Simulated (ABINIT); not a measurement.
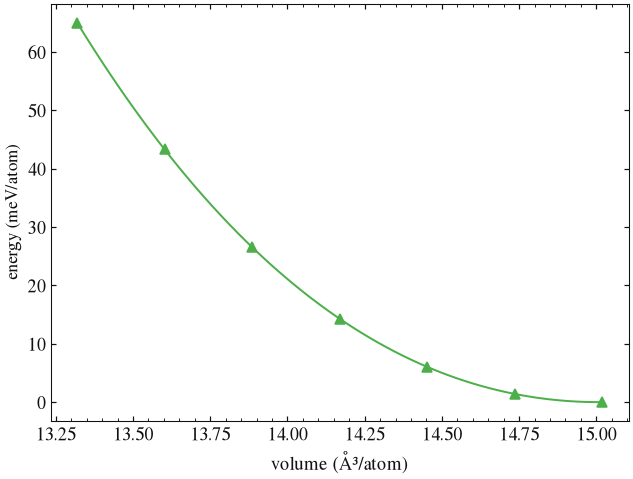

The plot gives the computed energy against volume for HgF₂, space group Fm-3m (No. 225).

The given structure:
```yaml
crystal:
  lattice:
    - [0.00000, 2.77000, 2.77000]
    - [2.77000, 0.00000, 2.77000]
    - [2.77000, 2.77000, 0.00000]
  atoms:
    - { symbol: Hg, position: [0.00000, 0.00000, 0.00000] }
    - { symbol: F, position: [0.75000, 0.75000, 0.75000] }
    - { symbol: F, position: [0.25000, 0.25000, 0.25000] }
```

Calculation (ABINIT 10.8.3): plane-wave DFT, no spin polarisation; energies at scaled volumes of the given cell, shape and fractions fixed, counted from the fit's minimum, third-order Birch-Murnaghan fit. Level: PBE.

- k mesh: 8×8×8
- occupations: Fermi–Dirac
- smearing width: 0.05 eV
- potentials: JTH PAW PBE v2.0
- wave cutoff: 625.9 eV
- program settings: ecut fine grid 1224.51 eV

This calculation gives: equilibrium volume 15.01 Å³/atom and bulk modulus 87.3 GPa.

Now Hg is replaced by Ca on all its sites, which gives CaF₂ in the same structure. What happens?

The equilibrium volume falls from 15.01 to 13.94 Å³/atom (−7.1 %) and the bulk modulus falls from 87.3 to 75.8 GPa (−13 %).

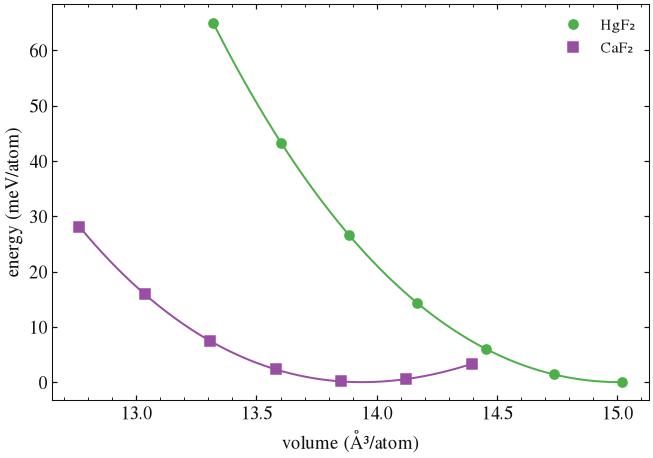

The two results together.

For HgF₂, limits of the calculation: the fit and the printed pressures don't fully agree, or the minimum lies near the end of the range; pressures at fixed basis lie under the slope of the energies; spin-orbit coupling left out, heavy elements.

For CaF₂, limits of the calculation: pressures at fixed basis lie under the slope of the energies.

V0 and the bulk modulus come from third-order Birch–Murnaghan fits.

Run times: of two timed runs behind this (PBE equation of state; inputs of 3 atoms), the shorter took 2.6 min of wall time and the longer 3.7 min, on one thread of Arm Neoverse V1 or Intel Xeon Platinum 8488C (Sapphire Rapids). Launch command: `abinit run.abi > log 2>&1`. The hosts were shared with other jobs.
